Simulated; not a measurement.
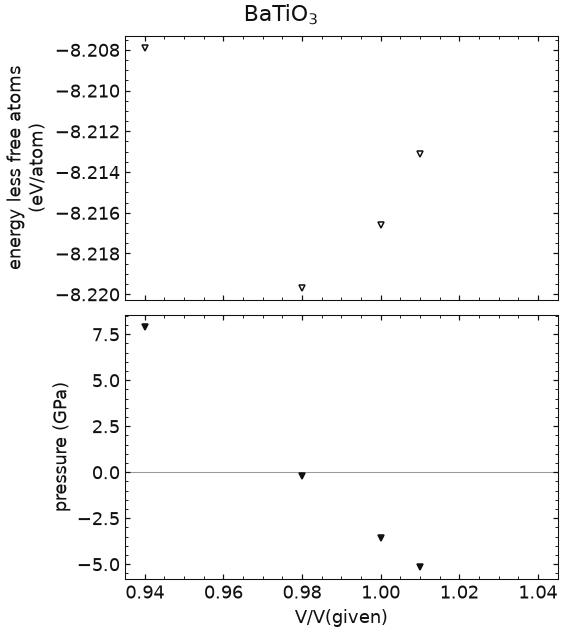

The plot gives the computed energy less free atoms and pressure against V/V(given) for BaTiO₃, space group P4mm (No. 99).

Cell as given: a = 4.000 Å, b = 4.000 Å, c = 4.018 Å, α = 90.00°, β = 90.00°, γ = 90.00°; 5 atoms.

Computed with an electronic-structure code: periodic Kohn-Sham DFT of a crystal at fixed atoms, scaled to the stated factor times the given cell; pressure positive in compression, energy less spherical unpolarised free atoms. Level: PBEsol.

- method: all-electron LAPW
- relativity: scalar
- k mesh: 7×7×7
- occupations: Fermi–Dirac
- smearing width: 0.08 eV
- basis error target: 1 (meV/atom)
- nucleus: Gaussian

V(given) is 12.86 Å³/atom.

The point at V/V(given) 1.04 is left out of the plot. What does the calculation give there?

```json
{"V/V(given)": "1.04", "energy less free atoms (eV/atom)": "-8.1955", "pressure (GPa)": "-9.4"}
```

Note: no spin-orbit coupling on heavy atoms; the atomic fractions, and in a volume scan the shape, are frozen while scaling, which makes layered, chain and framework solids too stiff.

Timing: 5 timed runs behind this (inputs of 5 atoms) took 59 to 97 s of wall time each (median 62 s), on 2 threads of Arm Neoverse V2. Launch command: `dft run input.yaml --threads 2 --pin off --max-ram 8192MiB --backend cpu --events-out ev --progress --plain --runs-dir out`. The hosts were shared, and the program was a development build.
